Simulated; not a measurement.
CaGaSi: several calculations on one system

### Relaxation

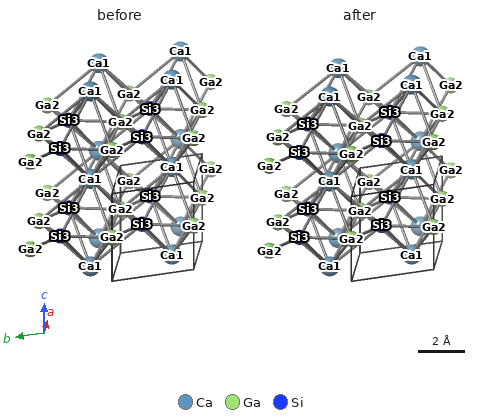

The structure of a crystal of CaGaSi (set up in P-6m2) before (left) and after (right) a relaxation, at one scale.

The picture is a ball-and-stick view of the cell of the calculation, repeated 2 × 2 × 2 with one cell outlined, seen from a free direction.

Case: relaxed at 12 GPa.

Computed with DFT PBE, scalar-relativistic, plane waves, PAW. Set-up: plane-wave cutoff 420 eV; k-point mesh 12 × 12 × 10; occupations gaussian; smearing width 0.1 eV; target pressure 12 GPa; no spin polarisation; cell and atoms relaxed; force threshold 0.008 eV/Å; at most 50 steps.

> Describe what moved and what it gained.

After 3 accepted moves (4 points after the start) the energy has risen by 52.9 meV per cell of the calculation. With the target pressure of 12 GPa, the enthalpy E + pV changes by −18.8 meV per cell of the calculation. All forces vanish by symmetry, so only the cell relaxes. Pressure: 11.42 GPa at the start and 12.01 GPa at the end. The SCF was repeated once at an unchanged geometry on a basis and grid sized afresh for the cell, which shifted the energy by 0.1 meV per cell of the calculation at most. No atom moves by more than 0.005 Å relative to the cell. Cell: a = b 3.984 → 4.010 Å (+0.7 %), c 4.095 → 3.974 Å (−3.0 %). Volume −1.7 %. Among the contacts that change: Ca1–Si3 3.080 → 3.051 Å, Ca1–Ga2 3.080 → 3.051 Å, Ga2–Si3 2.300 → 2.315 Å. The space group stays P-6m2 (No. 187).

### Relaxation

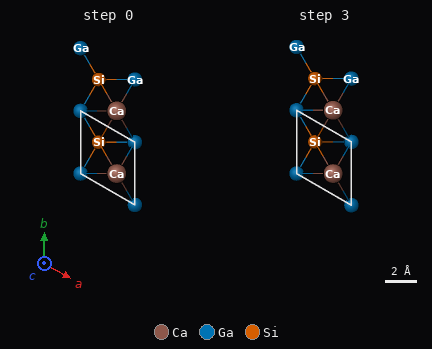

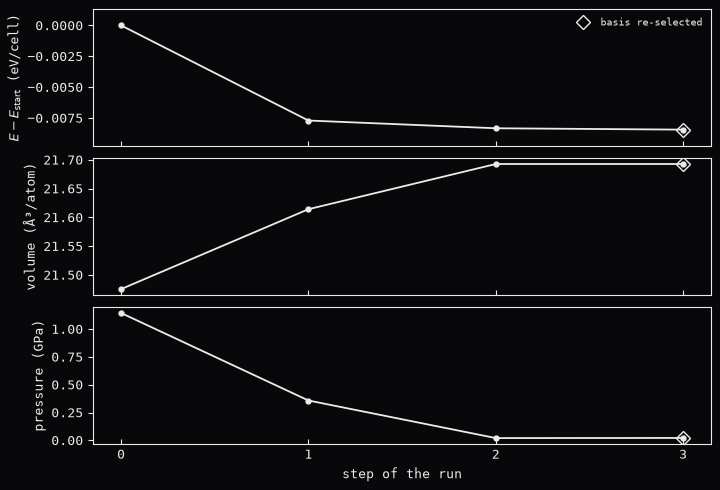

First and last geometry of a relaxation of solid CaGaSi (set up in P-6m2), with the history of the run. A ball-and-stick model of the cell of the calculation, repeated 1 × 2 × 1 with one cell outlined, seen along the c axis.

Computed with DFT PBE, scalar-relativistic, plane waves, PAW.

The input:
```yaml
crystal:
  lattice:
    - [4.1079182483, 0.0, 0.0]
    - [-2.0539591241, 3.5575615597, 0.0]
    - [0.0, 0.0, 4.40848383]
  atoms:
    - { symbol: Ca, position: [0.66666667, 0.33333333, 0.0] }
    - { symbol: Ga, position: [0.0, 0.0, 0.5] }
    - { symbol: Si, position: [0.33333333, 0.66666667, 0.5] }
basis:
  ecutwfc: 420
kpoints:
  mp_grid: { grid: [12, 12, 10] }
hamiltonian:
  xc: pbe
scf:
  occupations: { method: gaussian, width: 0.1 }
output:
  forces: true
  stress: true
  eigenvalues: true
relax:
  adjacent_minimum: "off"
  f_tol: 0.005
  max_steps: 80
  cell: { stress_tol: 0.05 }
```

> What do the curves and the structures tell?

It converged. The atoms keep their places relative to the cell (all moves are under 0.005 Å). The volume changes by +1.0 %, with a = b 4.108 → 4.149 Å (+1.0 %), c 4.408 → 4.365 Å (−1.0 %). Some distances before and after: Ga2–Si3 2.372 → 2.396 Å. The space group stays P-6m2 (No. 187). The energy falls by 8.4 meV per cell of the calculation in 2 accepted moves (3 points after the start). All forces vanish by symmetry, so only the cell relaxes. The pressure goes from 1.14 to 0.02 GPa. At 1 point the geometry stayed and the basis and grid were re-selected for the new cell (energy shift of 0.1 meV per cell of the calculation at most each time). The run took of the order of 50 core-seconds on a shared host.

### Series

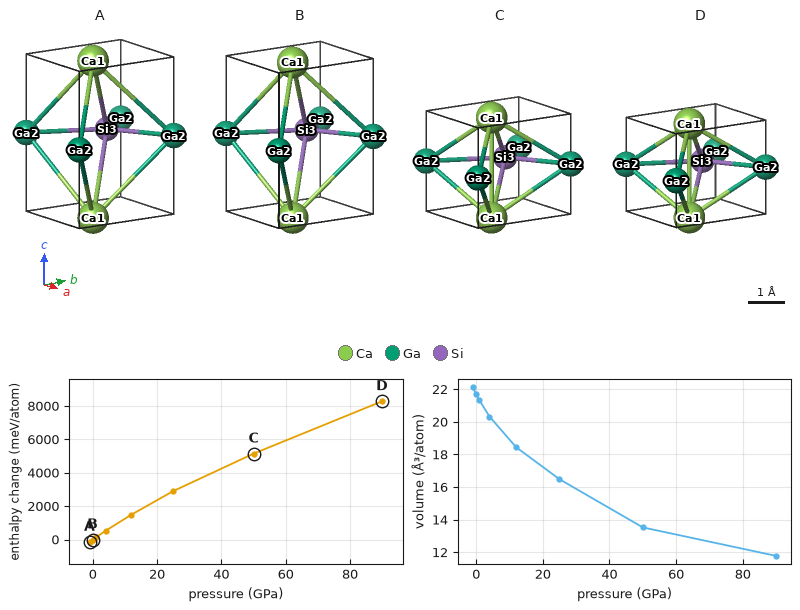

Members of a series of calculations on crystalline CaGaSi (set up in P-6m2), marked on the first curve. A ball-and-stick model of the cell of the calculation, seen slightly off an axis.

Method: DFT PBE, scalar-relativistic, plane waves, PAW. Set-up: plane-wave cutoff 420 eV; occupations gaussian; smearing width 0.1 eV; no spin polarisation. The k-mesh is chosen for each cell (12×12×10, 12×12×12, 12×12×16).

Describe the series.

Answer. The structure is relaxed at several pressures. A (pressure −1.0 GPa): enthalpy change −137 meV/atom, volume 22.13 Å³ per atom. B (pressure 0.0 GPa): enthalpy change 0.0 meV/atom, volume 21.69 Å³ per atom. C (pressure 50.0 GPa): enthalpy change 5144 meV/atom, volume 13.53 Å³ per atom. D (pressure 90.0 GPa): enthalpy change 8283 meV/atom, volume 11.78 Å³ per atom. The rest compares A with D. The volume changes by −46.8 %, with a = b 4.167 → 3.937 Å (−5.5 %), c 4.414 → 2.634 Å (−40.3 %). Near-neighbour distances before and after: Ca–Ca 4.414 → 2.634 Å, Ca–Ga 3.265 → 2.627 Å, Ca–Si 3.265 → 2.627 Å.

Hardware used for the timed runs behind this: one thread of Arm Neoverse V2 (where recorded). Some machines were shared with other jobs. The program was a development build.
